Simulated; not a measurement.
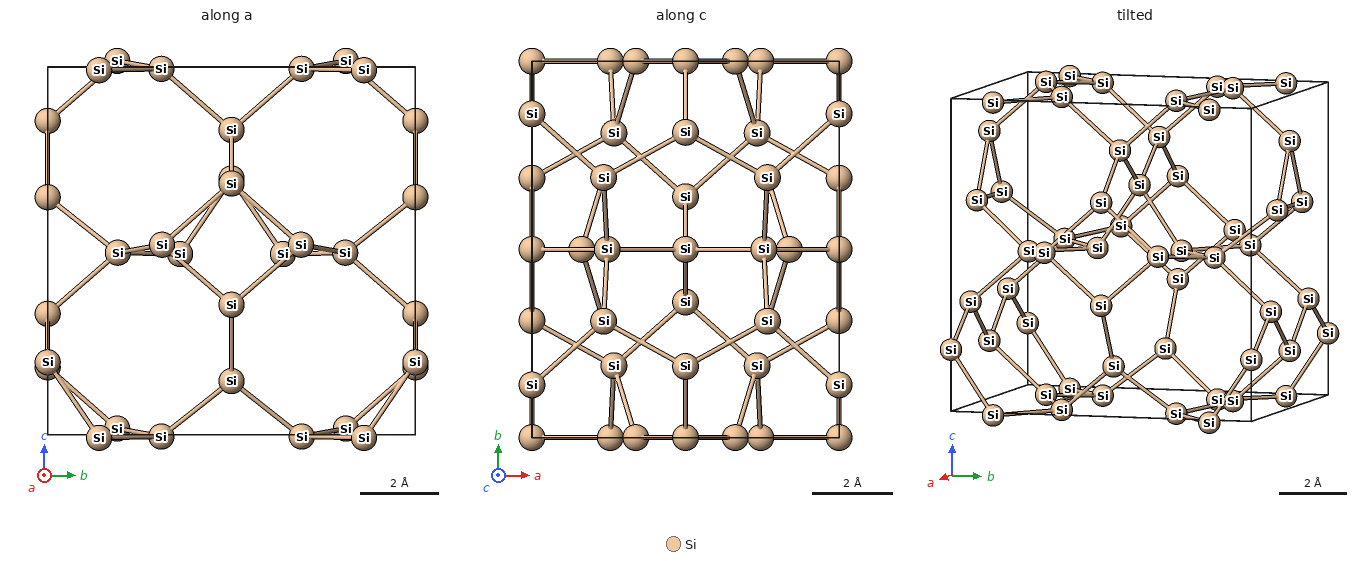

Shown here is a ball-and-stick view of the crystal, taken along the a axis, along the c axis and slightly off an axis. One conventional unit cell is framed, with atoms on its boundary repeated. Cell: a = 7.722 Å, b = 9.463 Å, c = 9.463 Å, α = 90.00°, β = 90.00°, γ = 90.00°.

The element is silicon. It is body-centred orthorhombic, space group Imm2 (No. 44). The cell holds 30 atoms. With all contacts inside bonding distance counted, the coordination numbers are Si 3 to 4 (mean 3.9). The bonds build a three-dimensional framework.

The cell started as a structure listed in the Materials Project. Later steps of the study changed the cell or its atoms. The program was used for an electronic-structure calculation on it.

Run time: the PBE path search behind this (15 atoms in its input) needed 3.7 min of wall time on 4 threads of AMD EPYC 7R43 (Zen 3), with a peak memory of 2.1 GiB. The host was shared with other jobs. The program was a development build.
